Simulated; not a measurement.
System: InGaN2.

Input

```
crystal:
  lattice:
    - [3.3959455346, 0.0, 0.0]
    - [-1.6979727673, 2.9409751028, 0.0]
    - [0.0, 0.0, 5.5605768683]
  atoms:
    - { symbol: In, position: [0.0, 0.0, 0.9977960172] }
    - { symbol: Ga, position: [0.6666666667, 0.3333333333, 0.4955467239] }
    - { symbol: "N", position: [0.6666666667, 0.3333333333, 0.1455115965] }
    - { symbol: "N", position: [0.0, 0.0, 0.6027446624] }
basis:
  ecutwfc: 420
kpoints:
  mp_grid: { grid: [12, 12, 6] }
hamiltonian:
  xc: pbe
scf:
  occupations: { method: gaussian, width: 0.01 }
output:
  forces: true
  stress: true
  eigenvalues: true
  write_density: true
  write_potential: true
  elf: true
  volumetric_format: npy
relax:
  adjacent_minimum: "off"
  f_tol: 0.001
  max_steps: 60
  cell: { stress_tol: 0.02, p_target: 5.0 }
```

Command:

```sh
dft run input.yaml --threads 1 --pin off --max-ram 3072MiB --backend cpu --events-out ev --progress --plain --runs-dir out
```

Below, planes, directions and counts refer to the conventional cell (a = 3.36 Å, b = 3.36 Å, c = 5.51 Å, α = 90.00°, β = 90.00°, γ = 120.00°).

The fields are those of the relaxed geometry.

Space group P3m1; a structure from a database of computed crystals, not necessarily the ambient phase; computed pressure about 5 GPa in this cell.

The calculation used DFT PBE, scalar-relativistic, plane waves, PAW.

Q: What will maps of the valence pseudo-density and electron localisation function show?

A: Ga–N (1.93 Å): the density is about 0.8 e/Å³ at the midpoint; the ELF peaks at about 0.85 in the valence shell of N, 0.7 Å from its nucleus, and is about 0.50 at the midpoint.
In–N (2.11 Å): ρ is about 0.64 e/Å³ halfway; the ELF peaks at about 0.85 in the valence shell of N, 0.7 Å from its nucleus, and is about 0.25 at the midpoint: no localised pair shows between them.
Ga–N (2.02 Å): ρ at the midpoint is about 0.64 e/Å³; the ELF peaks at about 0.85 in the valence shell of N, 0.7 Å from its nucleus, and is about 0.45 at the midpoint.
In–N (2.17 Å): ρ is about 0.57 e/Å³ halfway; the ELF peaks at about 0.85 in the valence shell of N, 0.7 Å from its nucleus, and is about 0.25 at the midpoint; no shared electron pair shows on this line.

Q: Does the calculation give a band gap?

A: It is gapped, with a Kohn–Sham gap of 0.34 eV on the k-point mesh, an upper bound to the gap of this method.

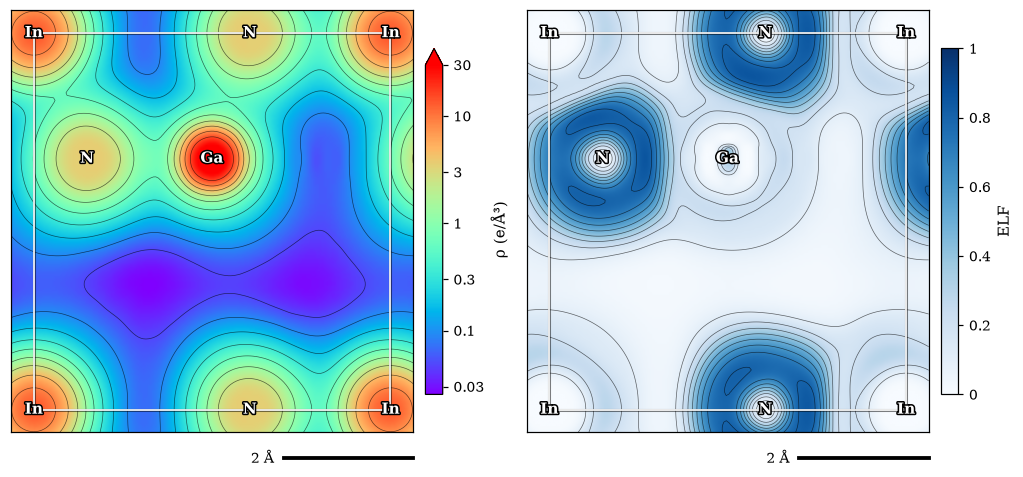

Computed valence pseudo-density and electron localisation function on the (110) plane of the conventional cell, in this order. 

The density is the valence pseudo-density of a PAW calculation; it isn't the true density close to the nuclei.

Timing: the PBE cell relaxation behind this (4 atoms in its input) took 48 s on one thread of Intel Xeon 6975P-C (Granite Rapids), with a peak memory of 0.48 GiB. The host was shared, and the program was a development build.
